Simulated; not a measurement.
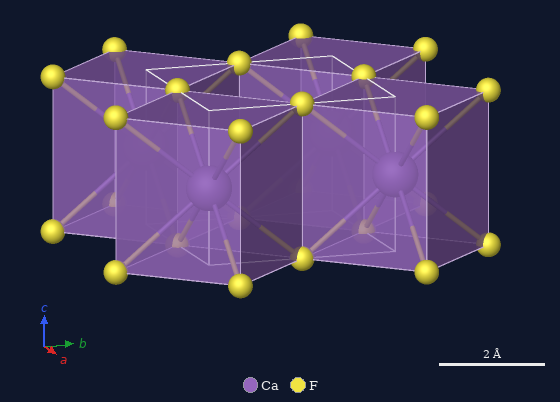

The starting point is a symmetric starting cell of CaF$_{2}$. A polyhedral model of the cell of the calculation, seen slightly off an axis.

Level of theory: DFT PBEsol, scalar-relativistic, plane waves, PAW. (plane-wave cutoff 420 eV; k-point mesh 6 × 6 × 8; occupations gaussian; smearing width 0.02 eV; no spin polarisation)

Now this is done to it. The cell is strained by −1.5 % along c and +7.5 % across it (volume +13.7 %), the atoms keeping their fractional coordinates. No relaxation follows. The starting cell wasn't computed here and needn't be at equilibrium, so the pressure needn't be due to the change alone.

Q: What does the calculation give for the changed structure?

A: Near-neighbour distances before and after: Ca–F 2.408 → 2.505 Å. The space group stays P4/mmm (No. 123). The pressure is −9.7 GPa (not all of it need come from the change, since the unchanged cell can be under pressure at this level too). The principal stresses (compression positive) are −1.0 GPa along c and −14.1 GPa across it. All forces vanish by symmetry.

The changed structure in the same view:

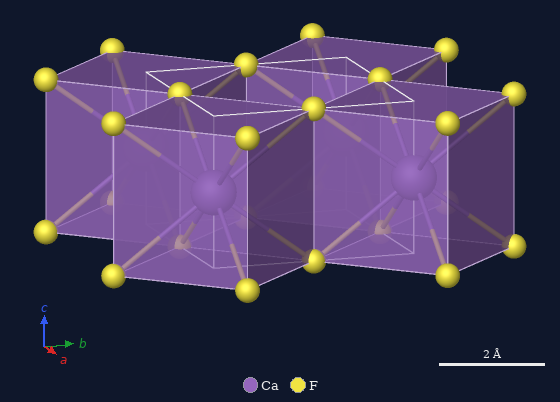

Time and hardware: the PBEsol single point behind this (3 atoms in its input) took 4.4 s (wall time) on one thread (processor not recorded). The command was `dft run input.yaml --threads 1 --pin off --max-ram 1331MiB --backend cpu --events-out ev --progress --plain --runs-dir out`. The program was a development build.
